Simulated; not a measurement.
CsCdCl3: several calculations on one system

## 1. Relaxation

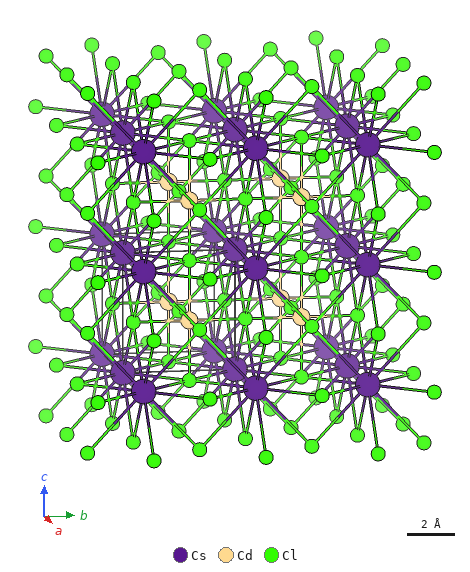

Solid CsCdCl3 (set up in P4/mmm), before the relaxation. The picture is a ball-and-stick view of the cell of the calculation, repeated 2 × 2 × 2 with one cell outlined, seen slightly off an axis.

Case: biaxial strain in the a-b plane of -4.0 %; c and atoms relaxed.

The calculation used DFT LDA, scalar-relativistic, plane waves, PAW.

Input file:
```yaml
crystal:
  lattice:
    - [4.9076857542, 0.0, 0.0]
    - [0.0, 4.9076857542, 0.0]
    - [0.0, 0.0, 5.2348648044]
  atoms:
    - { symbol: Cs, position: [0.0, 0.0, 0.0] }
    - { symbol: Cd, position: [0.5, 0.5, 0.5] }
    - { symbol: Cl, position: [0.0, 0.5, 0.5] }
    - { symbol: Cl, position: [0.5, 0.0, 0.5] }
    - { symbol: Cl, position: [0.5, 0.5, 0.0] }
basis:
  ecutwfc: 420
kpoints:
  mp_grid: { grid: [6, 6, 6] }
hamiltonian:
  xc: lda
scf:
  occupations: { method: gaussian, width: 0.02 }
output:
  forces: true
  stress: true
  eigenvalues: true
relax:
  adjacent_minimum: "off"
  f_tol: 0.008
  max_steps: 40
  cell: { stress_tol: 0.015, fix: [a, b, gamma] }
```

Run as
```bash
dft run input.yaml --threads 1 --pin off --max-ram 2560MiB --backend cpu --events-out ev --progress --plain --runs-dir out
```

**Where does the relaxation end?**

No atom moves by more than 0.005 Å relative to the cell. The volume changes by +0.5 %, with a = b unchanged at 4.908 Å, c 5.235 → 5.261 Å (+0.5 %). Some distances before and after: Cd2–Cl5 2.617 → 2.630 Å, Cs1–Cl3 3.588 → 3.597 Å. The space group stays P4/mmm (No. 123). After 2 accepted moves (3 points after the start) the energy has fallen by 0.7 meV per cell of the calculation. All forces vanish by symmetry, so only the cell relaxes. Pressure: 3.24 GPa at the start and 3.01 GPa at the end. The SCF was repeated once at an unchanged geometry on a basis and grid sized afresh for the cell, which shifted the energy by less than 0.05 meV per cell of the calculation at most.

## 2. Relaxation

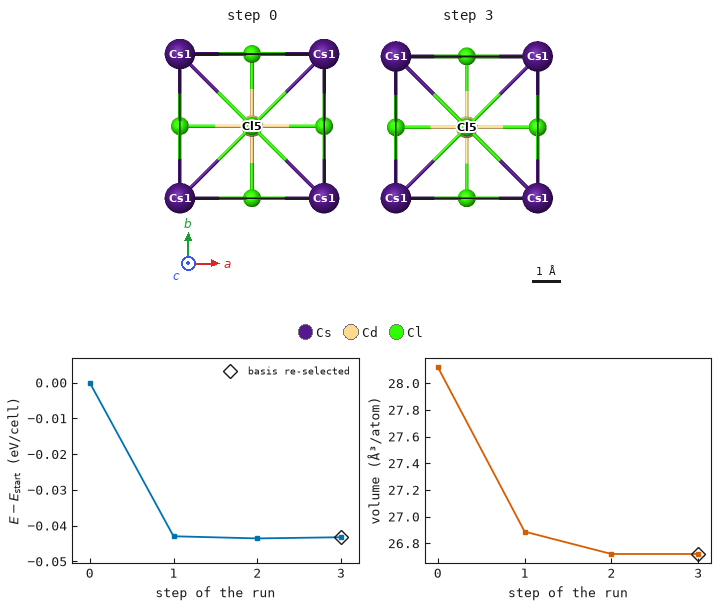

First and last geometry of a relaxation of solid CsCdCl$_{3}$ (set up in Pm-3m), with the history of the run. Style: ball-and-stick. Shown: the cell of the calculation, along the c axis.

These are results of DFT LDA, scalar-relativistic, plane waves, PAW, not measurements. Settings: plane-wave cutoff 420 eV; k-point mesh 6 × 6 × 6; occupations gaussian; smearing width 0.02 eV; no spin polarisation; cell and atoms relaxed; force threshold 0.005 eV/Å; at most 80 steps.

Q: Read the history and describe the run.

A: It converged. The atoms keep their places relative to the cell (all moves are under 0.005 Å). Cell: a = b = c 5.200 → 5.112 Å (−1.7 %). Volume −5.0 %. Near-neighbour distances that change, for instance: Cl–Cs 3.677 → 3.615 Å, Cd–Cl 2.600 → 2.556 Å. The energy falls by 43.2 meV per cell of the calculation in 2 accepted moves (3 points after the start). All forces vanish by symmetry, so only the cell relaxes. The pressure goes from −1.90 to 0.03 GPa. At 1 point the geometry stayed and the basis and grid were re-selected for the new cell (energy shift of 0.3 meV per cell of the calculation at most each time).

```json
{"step": "0", "E − E(0), meV/atom": "0.00", "pressure, GPa": "-1.90", "volume, Å³/atom": "28.122", "note": ""}
{"step": "1", "E − E(0), meV/atom": "-8.59", "pressure, GPa": "-0.24", "volume, Å³/atom": "26.888", "note": ""}
{"step": "2", "E − E(0), meV/atom": "-8.71", "pressure, GPa": "0.03", "volume, Å³/atom": "26.721", "note": ""}
{"step": "3", "E − E(0), meV/atom": "-8.64", "pressure, GPa": "0.03", "volume, Å³/atom": "26.721", "note": "same geometry, new basis"}
```

## 3. A change

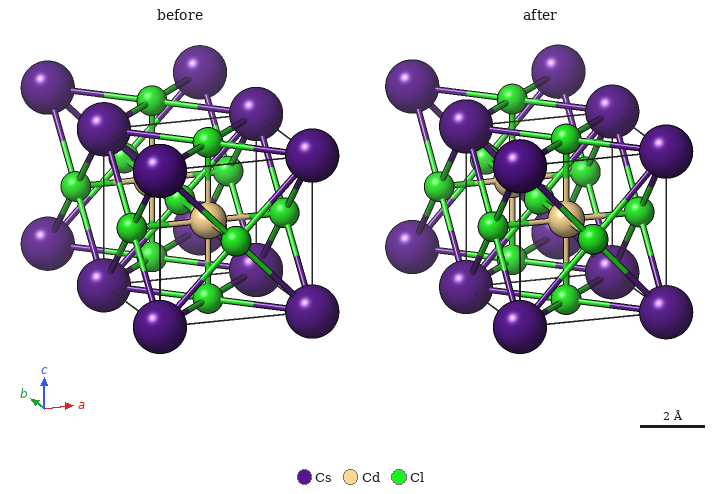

Left: solid CsCdCl₃ (set up in Pm-3m). Right: the same structure after one change, at the same scale. Style: ball-and-stick. Shown: the cell of the calculation, repeated 1 × 2 × 1 with one cell outlined, slightly off an axis.

Theory: DFT LDA, scalar-relativistic, plane waves, PAW. (plane-wave cutoff 420 eV; k-point mesh 6 × 6 × 6; occupations gaussian; smearing width 0.02 eV; no spin polarisation)

Which change leads from the left to the right?

Answer. Biaxial strain in the a–b plane, −4.0 %, is applied. The c axis and the atoms are relaxed.

And its effect?

Answer. Energy change: +27.5 meV per atom. Pressure: 0.0 GPa before, 3.0 GPa after. The principal stresses (compression positive) are 0.0 GPa along c and 4.5 GPa across it. The drawn cell changes as follows: a = b 5.112 → 4.908 Å (−4.0 %), c 5.112 → 5.261 Å (+2.9 %); the volume changes by −5.2 %. The atoms keep their places relative to the cell (all moves are under 0.005 Å). Among the bonded contacts that change: Cl–Cs 3.615 → 3.470 to 3.597 Å, Cd–Cl 2.556 → 2.454 to 2.630 Å. The space group (tolerance 0.01 Å) goes from Pm-3m (No. 221) to P4/mmm (No. 123).

Wall times with 5 atoms in the input, where recorded: LDA single point, 4.8 s; LDA cell relaxation (2 runs), 22 to 36 s each. They ran on one thread of Arm Neoverse V1. Each time covers all that its run computed. The hosts were shared, so the times are rough. The program was a development build.
